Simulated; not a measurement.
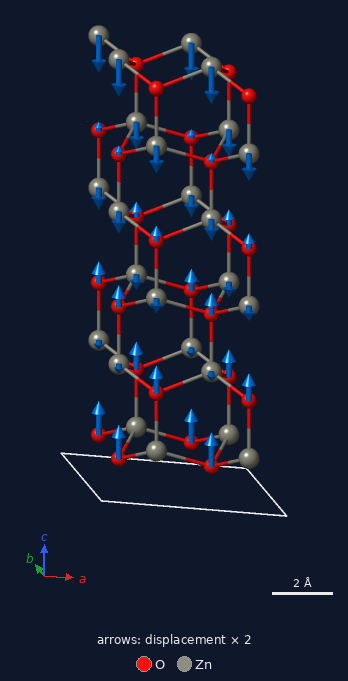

A (0 0 1) slab of ZnO as cut from the relaxed bulk. The blue arrows show how the atoms are displaced, magnified 2 times. The picture is a ball-and-stick view of the 2 × 2 repeat of the cell, outlined in the plane, without the vacuum, seen slightly off an axis.

Method: DFT PBE, scalar-relativistic, plane waves, PAW. Settings: plane-wave cutoff 420 eV; occupations gaussian; no spin polarisation. The k-mesh is chosen for each cell (12×12×6, 9×9×1). Smearing widths differ between the runs.

Question: Describe the change and its computed effect.

Answer: The atoms of the slab are relaxed at the bulk's in-plane cell. The surface energy (mean of the two faces) falls from 1.85 to 1.34 J/m². The top spacing, between the Zn and O planes, goes from 0.64 to -0.05 Å (−107.4 %), the bottom one (O to Zn) from 0.64 to 0.05 Å (−92.1 %). The cell doesn't change. The atom that moves furthest relative to the structure's centre is a Zn atom (0.65 Å along the normal (−c)). By element the largest moves are Zn 0.65 Å, O 0.59 Å. Among the bonded contacts that change: O–Zn 2.000 → 1.893 to 2.549 Å.

Wall-clock times, where recorded: PBE single point (2 runs, 4 to 12 atoms), 1 to 33 s each on 1 to 8 threads; PBE relaxation (12 atoms), 8.4 min on one thread. They ran on AMD EPYC 9R45 (Zen 5) or Arm Neoverse V2. The times give a sense of scale, and aren't a controlled comparison. The hosts were shared with other jobs. The program was a development build.
